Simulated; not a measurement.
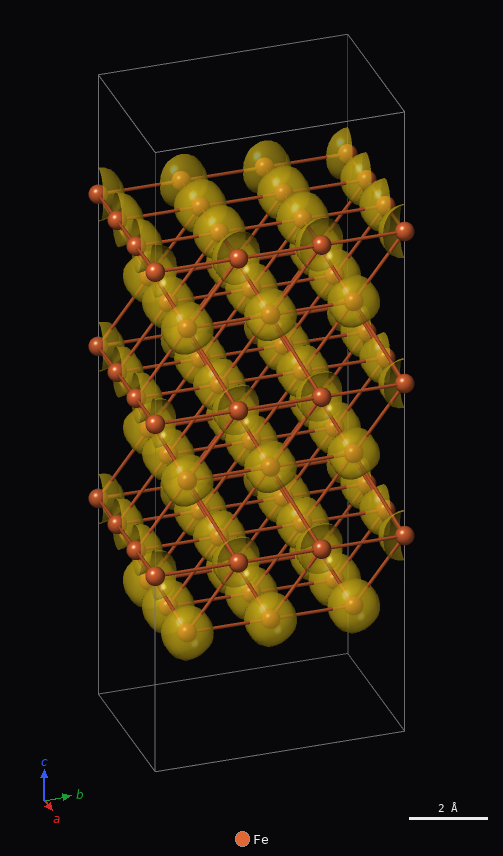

*Fe (slab). Isosurfaces of the spin density (up minus down) at +0.5 (yellow) and −0.5 e/Å³ (cyan), seen slightly off an axis. Sticks mark near contacts.*

Not relaxed (largest force 0.3 eV/Å); spin-polarised.

Method: Kohn-Sham DFT of a periodic cell, PBE, built-in PAW.

In a PAW calculation such maps are meaningful between the atoms, not at the nuclei.

Question: Which atoms carry the moments, and with what signs?

Answer: The largest spin moments sit on Fe: +2.7 μB (×2), +2.4 μB (×2) and +2.3 μB (×2) in one cell of 6 atoms: parallel moments (a ferromagnetic arrangement) in this solution. The cell of the calculation (6 atoms) carries 14.7 μB of net spin moment. Only one sign reaches the isovalue.

Cost: the run behind this (6 atoms in its input) took 46 s of wall time on 4 threads of Arm Neoverse V1, with a peak memory of 0.85 GiB. The host was shared with other jobs. The program was a development build.
